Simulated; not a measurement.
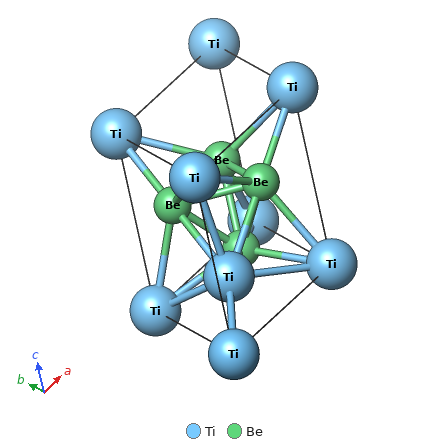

System: TiBe₂, space group Fd-3m (No. 227). The picture shows the cell.

Starting cell:
```
CELL_PARAMETERS angstrom
0.00000 3.21886 3.21886
3.21886 0.00000 3.21886
3.21886 3.21886 0.00000
ATOMIC_POSITIONS crystal
Ti 0.25000 0.25000 0.25000
Ti 0.00000 0.00000 0.00000
Be 0.62500 0.12500 0.62500
Be 0.62500 0.62500 0.12500
Be 0.12500 0.62500 0.62500
Be 0.62500 0.62500 0.62500
```

Method: several magnetic starts of one crystal ranked at fixed atoms, signs over the magnetic atoms (u up, d down); plane-wave DFT of a periodic cell. Level: PBE.

cell charge 0 e; exact exchange fraction 0; potentials PAW default; wave cutoff 420 eV; k mesh 10x10x10; occupation rule Gaussian; occupation width 0.1 eV.

Key: 1 = non-magnetic; 2 = ferromagnetic; 3 = parallel large; 4 = antiferromagnetic (signs ud); 5 = parallel small.

What does the calculation give for the energy above the lowest of each magnetic start?

No. 4 ended non-magnetic. Among these starts the lowest are no. 2, no. 3 and no. 5, which are equal within what the calculation resolves; the next, no. 1, is 28.9 meV/atom higher.

| magnetic start | energy above the lowest (meV/atom) | largest site moment (μB) | final order |
| --- | --- | --- | --- |
| no. 1 | 28.9 | 0.000 | non-magnetic |
| no. 2 | 0.0 | 0.775 | ferromagnetic |
| no. 3 | 0.0 | 0.775 | ferromagnetic |
| no. 4 | 28.9 | 0.000 | non-magnetic |
| no. 5 | 0.0 | 0.775 | ferromagnetic |

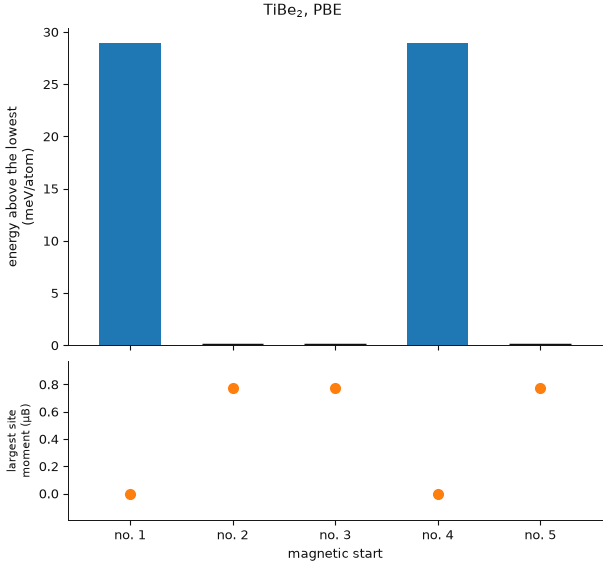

Keep in mind: in some of the runs the starting moments died away.

Cost: 5 timed runs behind this (PBE single point; inputs of 6 atoms) took 1.8 to 14 s of wall time each (median 8.3 s), on one thread of Intel Xeon 6975P-C (Granite Rapids). Launch command: `dft run input.yaml --threads 1 --pin off --max-ram 2560MiB --backend cpu --events-out ev --progress --plain --runs-dir out`. The hosts were shared with other jobs. The program was a development build.
